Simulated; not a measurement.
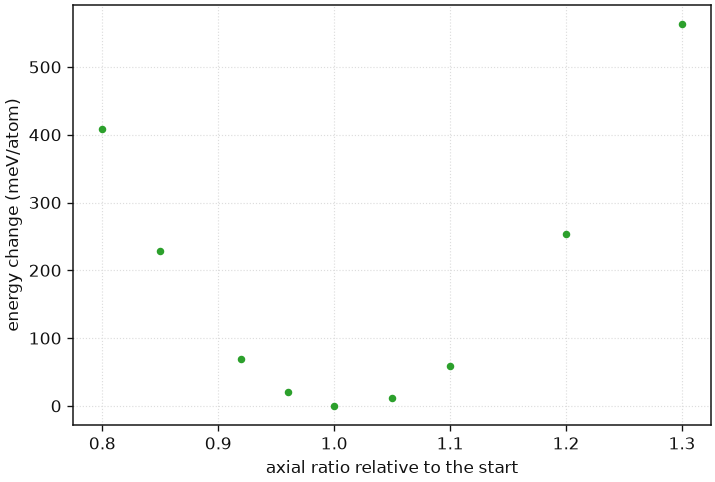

The picture above shows the energy change against relative axial ratio.

Computed with an electronic-structure code: deformation of a crystal at fixed volume, lengths along the axis scaled against those across it, fractional coordinates fixed, by plane-wave density functional theory with PAW datasets, free energies less that of the undisturbed cell, pressure positive in compression; scalar-relativistic. Level: LDA, no spin polarisation.

For which of these solids was it computed?
A. SnO₂, P4_2/mnm (No. 136), 11.9 Å³/atom, path axial
B. CaF₂, Pmc2_1 (No. 26), 13.2 Å³/atom, path axial
C. C, R-3m (No. 166), 8.7 Å³/atom, path axial

Answer. C, C: energy change from 0 meV/atom to 564 meV/atom. The others give: SnO₂, energy change from 0 meV/atom to 334 meV/atom; CaF₂, energy change from 0 meV/atom to 106 meV/atom.

For C, limits of the calculation: reference crystal is not relaxed; the atomic fractions, and in a volume scan the shape, are frozen while scaling, which makes layered, chain and framework solids too stiff.

For CaF₂, limits of the calculation: the atomic fractions, and in a volume scan the shape, are frozen while scaling, which makes layered, chain and framework solids too stiff.

For SnO₂, limits of the calculation: the atomic fractions, and in a volume scan the shape, are frozen while scaling, which makes layered, chain and framework solids too stiff.

Run times: 25 of the runs behind this (LDA single point; inputs of 2 to 6 atoms) took 1.8 to 30 s of wall time each (median 23 s), on one thread of Intel Xeon at 2.5 GHz (Skylake/Cascade Lake) or Intel Xeon at 2.7 GHz. Launch command: `dft run input.yaml --threads 1 --pin off --max-ram 2560MiB --backend cpu --events-out ev --progress --plain --runs-dir out`. The hosts were shared, and the program was a development build.
